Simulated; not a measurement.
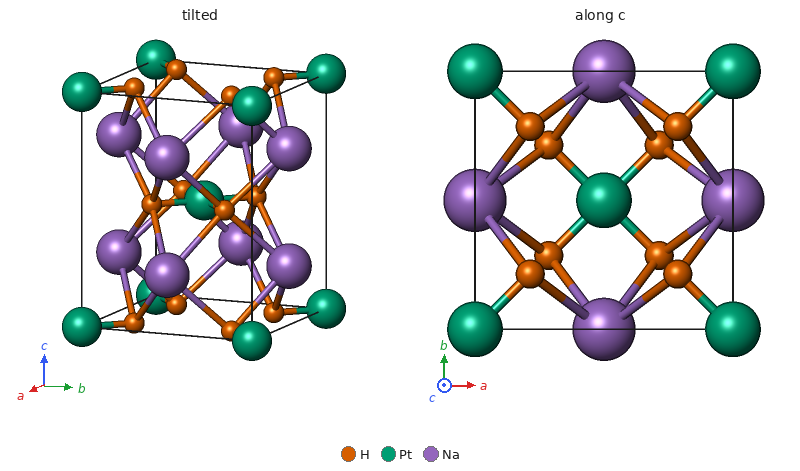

Ball-and-stick representation of a periodic structure, projected slightly off an axis and along the c axis. Thin lines show the conventional unit cell, with boundary atoms drawn in all their periodic places. Cell: a = 5.31 Å, b = 5.31 Å, c = 6.85 Å, α = 90.00°, β = 90.00°, γ = 90.00°.

The geometry is that of a structure as deposited in the Crystallography Open Database, scaled to 102.3 % of the listed volume, without relaxation. The program was used for an electronic-structure calculation on it.

Describe the arrangement of the atoms.

The solid is Na₂H₄Pt. Symmetry: I4/mmm (No. 139), body-centred tetragonal lattice. Cell content 4 Na, 8 H, 2 Pt; Z = 2. Each H has four Na and one Pt in a distorted square pyramidal arrangement (about 2.6 Å to Na, 1.6 Å to Pt). About every Pt there are four H in a square planar arrangement at about 1.6 Å. Na sits among eight H in a distorted cubic arrangement at about 2.6 Å. The bonds build a three-dimensional framework.

The numbers come from DFT, PAW plane waves, PBE, using a cutoff energy of 420 eV, k-points about 0.25 Å⁻¹ apart, Methfessel-Paxton smearing of 0.013 eV, no spin polarisation.

What does the calculation say: metal or gapped?

A semiconductor at this level, with a gap of 2.22 eV on the k-mesh.

List the Bader charges.

Na +0.85 e; H -0.34 e; Pt -0.35 e.

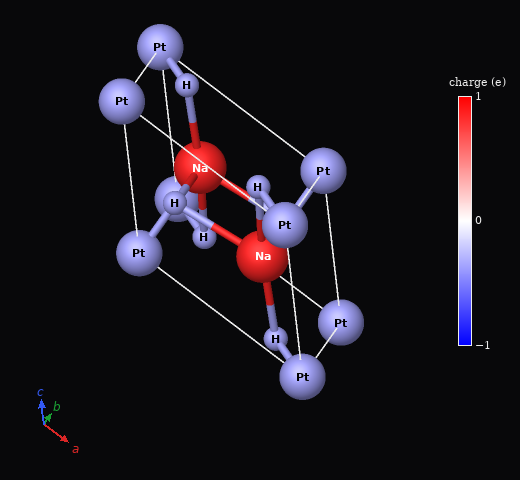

The atoms coloured by those charges. The run's cell of 7 atoms is drawn, so axes and origin can differ from the first picture.

Is the structure in equilibrium?

No. The largest force is 0.86 eV/Å, on H. The pressure is 2.2 GPa. The stress isn't hydrostatic: its largest component is 3.9 GPa.

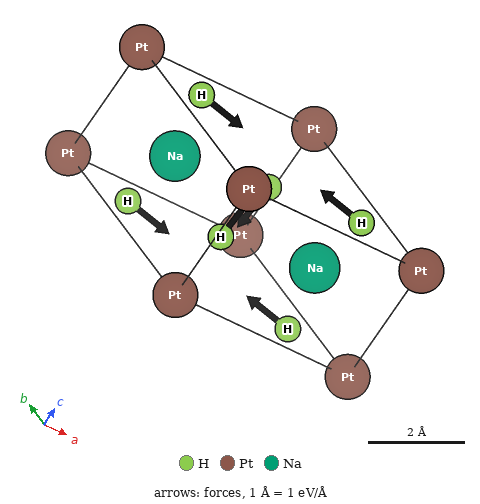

The forces as arrows. The run's cell of 7 atoms is drawn, so axes and origin can differ from the first picture.

Cost: the run behind this (7 atoms in its input) took 56 s on one thread (processor not recorded). The program was a development build.
